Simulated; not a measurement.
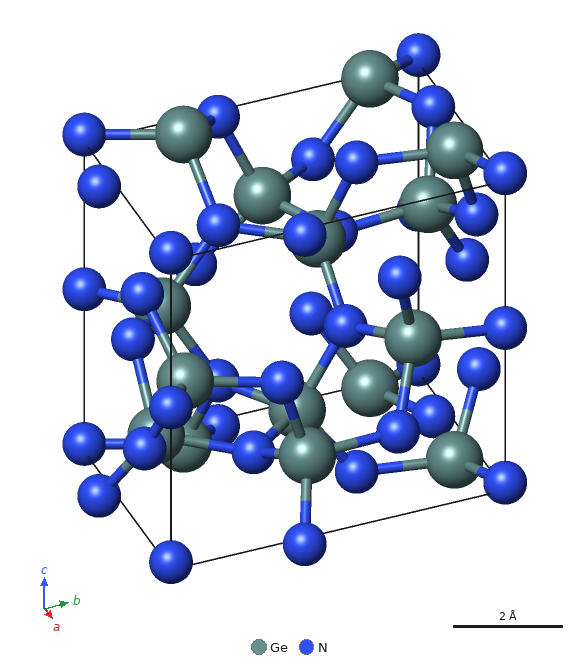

The figure gives a ball-and-stick picture of the atoms, viewed slightly off an axis. One conventional unit cell is framed, with atoms on its boundary repeated.

Ge₃N₄, space group P31c (No. 159), a = 8.215 Å, b = 8.215 Å, c = 5.940 Å, α = 90.00°, β = 90.00°, γ = 120.00°. The cell started as a structure listed in the Materials Project. Earlier steps of the study may have refined or changed the cell and positions. A calculation with the program used it as input.

This one geometry was computed with an electronic-structure code (DFT, plane waves, PAW) at five levels of theory: r2SCAN, PBE with spin-orbit coupling, HSE06, PBE0 and PBE. It was relaxed beforehand with r2SCAN.

> Which level gives the highest pressure at this volume, and what does that say about its equilibrium volume?

Highest: PBE with spin-orbit coupling (6.3 GPa) and PBE (6.4 GPa), which points to the largest equilibrium volume. Lowest, with the smallest volume: HSE06 (-0.7 GPa) and PBE0 (-0.8 GPa). Levels within 0.5 GPa of each other can't be told apart.

> How does the band gap change with the level of theory?

PBE: a gap of 2.30 eV, indirect; PBE with spin-orbit coupling: a gap of 2.30 eV, indirect; r2SCAN: a gap of 2.77 eV, indirect; HSE06: a gap of 3.80 eV, indirect; PBE0: a gap of 4.52 eV, indirect.

> Collect the results in a table.

| level | cutoff (eV) | k-mesh of the run's cell | gap (eV) | pressure (GPa) |
| --- | --- | --- | --- | --- |
| r2SCAN | 500 | 6×6×4 | 2.77 | 0.0 |
| PBE with spin-orbit coupling | 420 | 6×6×4 | 2.30 | 6.3 |
| HSE06 | 420 | 3×3×4 | 3.80 | -0.7 |
| PBE0 | 420 | 3×3×4 | 4.52 | -0.8 |
| PBE | 420 | 6×6×4 | 2.30 | 6.4 |

Gaps are taken on the k-mesh or band path of each run.

Timing: 5 timed runs behind this (inputs of 28 atoms) needed 5.9 s to 3.3 min of wall time each (median 15 s), on one NVIDIA H100 GPU, with 4 threads of AMD EPYC 7R13 (Zen 3). Among them: r2SCAN single point, 5.9 s; PBE band structure, 8.2 s; HSE06 single point, 2.7 min; PBE0 single point, 3.3 min. The times give a sense of scale, and aren't a controlled comparison. The hosts were shared, so the times are rough. The program was a development build.
